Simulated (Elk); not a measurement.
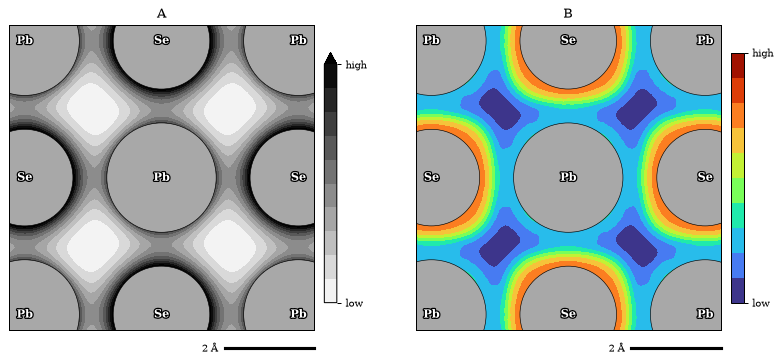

PbSe: 2 fields on the (001) plane of the conventional cell, with unlabelled colour scales. Grey discs cover the atomic cores.

Space group Fm-3m.

These are results of Kohn-Sham DFT of a periodic cell, PBE, APW+lo in Elk 11.2.3 (patched build), not measurements.

**Match the panels to the quantities (electron density and electron localisation function).**

Panel A: electron density. Panel B: electron localisation function. From the grid: Pb–Se (3.06 Å): ρ is about 0.21 e/Å³ halfway; the ELF peaks at about 0.75 in the valence shell of Se, 1.1 Å from its nucleus, and drops to about 0.25 between the two atoms.

The PBE band structure behind this (2 atoms in its input) needed 16 s (wall time) on 4 threads of Arm Neoverse V2. Launch command: `OMP_NUM_THREADS=4 elk`. The host was shared with other jobs.
